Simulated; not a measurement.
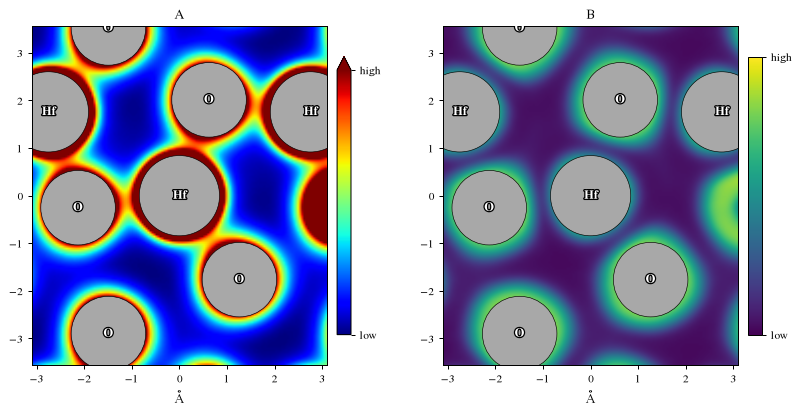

HfO2: 2 fields on the (010) plane of the conventional cell, with unlabelled colour scales. Grey discs cover the atomic cores.

Space group Pnma; a cell that goes back to a database of computed crystals (as listed there, or changed since), not necessarily the ambient phase.

Level of theory: Kohn-Sham DFT of a periodic cell, PBEsol with D3(BJ), built-in PAW.

```
Hf O
1.0
     5.50345    0.00000    0.00000
     0.00000    3.27064    0.00000
     0.00000    0.00000    6.42086
Hf O
4 8
Direct
  0.74602 0.75000 0.61292
  0.25398 0.25000 0.38708
  0.24602 0.75000 0.88708
  0.75398 0.25000 0.11292
  0.64084 0.25000 0.42639
  0.35916 0.75000 0.57361
  0.14084 0.25000 0.07361
  0.85916 0.75000 0.92639
  0.52484 0.25000 0.83826
  0.47516 0.75000 0.16174
  0.02484 0.25000 0.66174
  0.97516 0.75000 0.33826
```

Which field does each panel show? The fields are: electron localisation function and valence pseudo-density.

Panel A: valence pseudo-density. Panel B: electron localisation function. From the grid: Hf–O (2.11 Å): ρ is about 0.72 e/Å³ halfway; the ELF peaks at about 0.85 in the valence shell of O, 0.6 Å from its nucleus, and drops to about 0.20 between the two atoms; no localised pair shows between them. Hf–O (2.14 Å): the density is about 0.66 e/Å³ at the midpoint; the ELF peaks at about 0.85 in the valence shell of O, 0.6 Å from its nucleus, and drops to about 0.20 between the two atoms; no localised pair shows between them.

The PBEsol+D3(BJ) cell relaxation behind this (12 atoms in its input) took 96 s of wall time on 4 threads of Arm Neoverse V2, with a peak memory of 0.8 GiB. Launch command: `dft run input.yaml --threads 4 --pin off --max-ram 11264MiB --backend cpu --events-out ev --progress --plain --runs-dir out`. The host was shared, so the time is rough. The program was a development build.
